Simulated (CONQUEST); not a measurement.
## A series of single points on GaHO$_{2}$

System: GaHO$_{2}$ (Pmn2₁, 8 atoms in the cell).
Method: Kohn-Sham DFT of a periodic cell, PBE, PseudoDojo NC PBE, no spin polarisation (CONQUEST 1.3).

The 7 runs differ only in the geometry, by an even scaling of the cell at fixed fractional positions. The structure derives from a Materials Project entry.

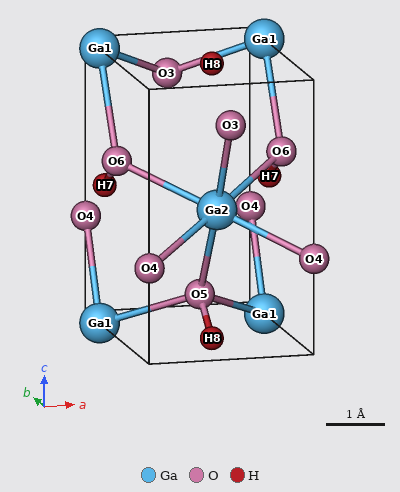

Figure 1. The structure of run 4 (ball-and-stick view of the cell of the calculation, seen slightly off an axis; atoms are numbered from 1 in the order of the input).

### Input of run 4
```
IO.Title GaHO2
IO.Coordinates coords.dat
IO.FractionalAtomicCoords T
IO.Iprint 2
IO.Iprint_init 1
General.NumberOfSpecies 3
General.PseudopotentialType hamann
AtomMove.TypeOfRun static
AtomMove.FullStress T
Grid.PointsAlongX 32
Grid.PointsAlongY 48
Grid.PointsAlongZ 60
DM.SolutionMethod diagon
Diag.MPMesh T
Diag.GammaCentred T
Diag.MPMeshX 9
Diag.MPMeshY 6
Diag.MPMeshZ 6
Diag.kT 0.00183747
minE.SCTolerance 1e-6
SC.MaxIters 100
IO.AtomChargeOutput T
%block ChemicalSpeciesLabel
1 69.720 Ga
2 16.000 O
3 1.010 H
%endblock
```

Command:
```bash
OMP_NUM_THREADS=1 Conquest
```

Lattice vectors (Å) and fractional positions of run 4:
```
   2.964653    0.000000    0.000000
   0.000000    4.333556    0.000000
   0.000000    0.000000    4.900069
Ga  0.000000  0.775245  0.001251
Ga  0.500000  0.224755  0.501251
O   0.500000  0.008800  0.850256
O   0.000000  0.991200  0.350256
O   0.500000  0.495044  0.143045
O   0.000000  0.504956  0.643045
H   0.000000  0.694935  0.518748
H   0.500000  0.305065  0.018748
```

Run 2 has the same physical settings and fractional positions; its lattice vectors (Å) are:
```
   2.924585    0.000000    0.000000
   0.000000    4.274987    0.000000
   0.000000    0.000000    4.833844
```

### Results, with one run withheld

```tsv
run	volume per atom (Å³)	free energy per atom, from the lowest run given (meV)	pressure (GPa)	gap on the mesh (eV)
1	7.397	66.45	26.65	4.07
2	7.554	?	?	?
3	7.712	25.24	15.56	3.58
4	7.869	12.48	10.54	3.36
5	8.027	4.45	5.96	3.14
6	8.184	0.47	2.25	2.93
7	8.341	0.00	−1.20	2.73
```

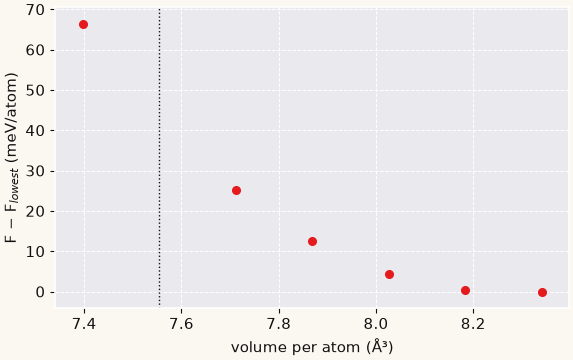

Figure 2. Free energy per atom of the runs given; the dotted line marks run 2.

What should run 2 give?

A cubic polynomial in V^(−2/3) (the Birch–Murnaghan form), fitted to the 6 runs given, misses them by at most 0.08 meV per atom. With x = V^(−2/3) − 0.25186 Å⁻², it reads F = 9.9464 + 2718.5 x + 1.8427e+05 x² + 3.5136e+05 x³ (meV per atom). At run 2 it gives 43.02 meV per atom, and the run itself gives 43.08. The slope of the fit gives a pressure −dF/dV of 20.90 GPa there, and the run prints 20.95 GPa. The two needn't agree exactly: the fit is approximate, and the printed stress is taken on a finite basis. The fit has its minimum at 8.281 Å³ per atom, where V d²F/dV² gives 181 GPa. Cell shape and fractional positions are held, so this is the stiffness under even scaling; the relaxed bulk modulus wasn't computed. The gap on the mesh goes, without turning, from 4.07 eV in run 1 to 2.73 eV in run 7; run 2 has 3.82 eV. These are gaps of this functional on this mesh, which can miss the band edges; they aren't the measured gap.

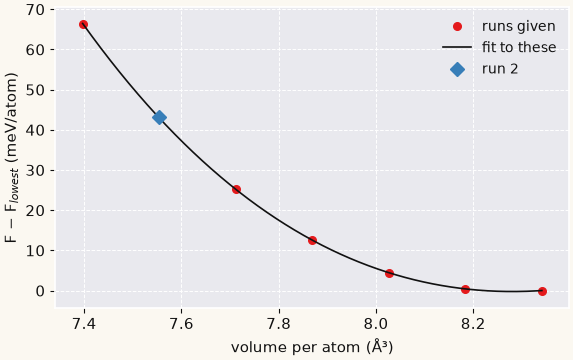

Figure 3. The fit and the withheld run.

### Some lines of the output (run 2)
```
[...]
      Using Fermi-Dirac smearing
          DFT Total Energy                 :      -220.059587540792108 Ha
          Free Energy (E-TS)               :      -220.332202793465967 Ha
          DFT Total Energy                 :      -220.293449148126427 Ha
          DFT Total Energy                 :      -220.317403578261832 Ha
          DFT Total Energy                 :      -220.316698669687810 Ha
          DFT Total Energy                 :      -220.317726845934999 Ha
          DFT Total Energy                 :      -220.317730503970154 Ha
          DFT Total Energy                 :      -220.317730664936448 Ha
          DFT Total Energy                 :      -220.317730667255745 Ha
      |* DFT total energy        =      -220.317730667255745 Ha
    force: Average pressure:     20.94928809 GPa
```

Notes: With a small basis of atomic orbitals these values can differ much from converged plane-wave results.

Timing: 7 timed runs behind this (PBE equation of state) needed 4.5 to 5.4 min of wall time each (median 4.7 min), on one thread of Intel Xeon Platinum 8488C (Sapphire Rapids). The hosts were shared, so the times are rough.
